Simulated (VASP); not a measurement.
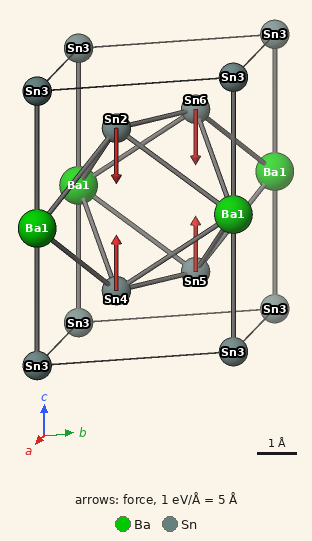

Starting geometry of a crystal of BaSn₅ (set up in P6/mmm) with the computed forces as red arrows. Style: ball-and-stick. Shown: the cell of the calculation, slightly off an axis.

The run lets cell and atoms move.

Computed with Kohn-Sham DFT of a periodic cell, PBE, VASP PAW PBE potentials, minimal in VASP.

The input:
```
SYSTEM = BaSn5
ALGO = Normal
EDIFF = 1E-6
EDIFFG = -0.01
ENCUT = 300
GGA = PE
IBRION = 2
ISIF = 3
ISMEAR = 1
KPAR = 2
LASPH = .True.
LCHARG = .False.
LREAL = .False.
LWAVE = .False.
NELM = 80
NSW = 90
PREC = Accurate
SIGMA = 0.1
```

Command:
```bash
cat potpaw_PBE.64/Ba_sv/POTCAR potpaw_PBE.64/Sn/POTCAR > POTCAR
mpirun -np 2 vasp_std > vasp.out
```

**What follows when this structure is relaxed?**

It isn't relaxed: the largest force vector, on Sn atoms, is 0.30 eV/Å. The atoms end up moving mostly along the starting forces (cosine between the two patterns 1.00). The energy falls by 44.2 meV per cell of the calculation in 7 geometry steps. The largest force component goes from 0.3 to 0.0063 eV/Å. The pressure goes from 0.65 to −0.02 GPa. The largest moves relative to the cell, 0.072 Å, are those of Sn2, Sn4, Sn5 and Sn6. Sn2 goes along −c. Ba stays in place. Cell: a = b 5.387 → 5.439 Å (+1.0 %), c 7.313 → 7.145 Å (−2.3 %). Volume −0.4 %. Near-neighbour distances that change, for instance: Ba1–Sn3 3.657 → 3.572 Å, Sn2–Sn4 2.984 → 3.059 Å, Ba1–Sn2 3.789 → 3.746 Å, Sn2–Sn6 3.110 → 3.140 Å. The space group stays P6/mmm (No. 191). It ran on 2 threads of Intel(R) Xeon(R) Platinum 8259CL CPU @ 2.50GHz (Skylake/Cascade Lake), with other jobs on the host.

The PBE cell relaxation behind this (6 atoms in its input) needed 1.8 min of wall time on 2 MPI ranks of Intel Xeon Platinum 8259CL (Skylake/Cascade Lake). The machine was shared with other jobs, which can slow a run.
